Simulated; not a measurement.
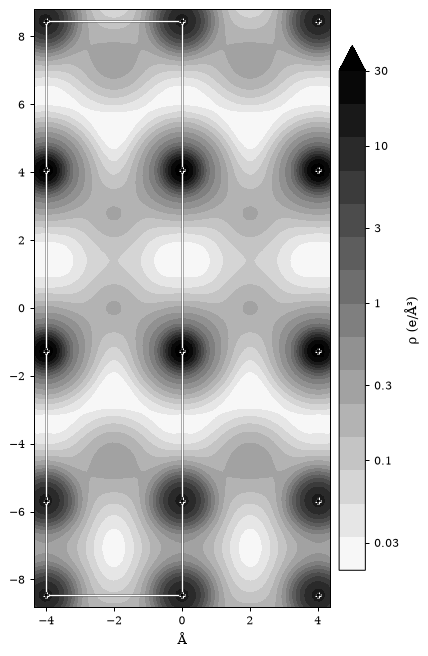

The valence electron density on a plane through atoms (crosses mark nuclei in the plane).

Theory: DFT, PBE with spin-orbit coupling, plane waves, PAW.

Candidates:
A. InSe, a = 4.02 Å, b = 4.02 Å, c = 16.93 Å, α = 90.00°, β = 90.00°, γ = 120.00°. Space group P6₃/mmc; started from the measured structure prototype, which need not be the ambient phase; computed pressure about 2 GPa in this cell.
B. RbAlF$_{4}$, a = 3.66 Å, b = 3.66 Å, c = 6.26 Å, α = 90.00°, β = 90.00°, γ = 90.00°. Space group P4/mmm; started from the measured structure prototype, which need not be the ambient phase; computed pressure about 4 GPa in this cell.
C. GeSe, a = 11.01 Å, b = 3.80 Å, c = 4.54 Å, α = 90.00°, β = 90.00°, γ = 90.00°. Space group Pnma; started from the measured structure prototype, which need not be the ambient phase; computed pressure about 2 GPa in this cell.

Which system is this?

Candidate A: InSe on the (100) plane of the conventional cell, which holds In and Se. In–In (2.79 Å): ρ at the midpoint is about 0.34 e/Å³.

Time and hardware: 3 timed runs behind this (inputs of 6 to 8 atoms) needed 9.8 to 50 s of wall time each, on one NVIDIA H100 GPU, with 2 threads of AMD EPYC 7R13 (Zen 3). The hosts were shared, so the times are rough. The program was a development build.
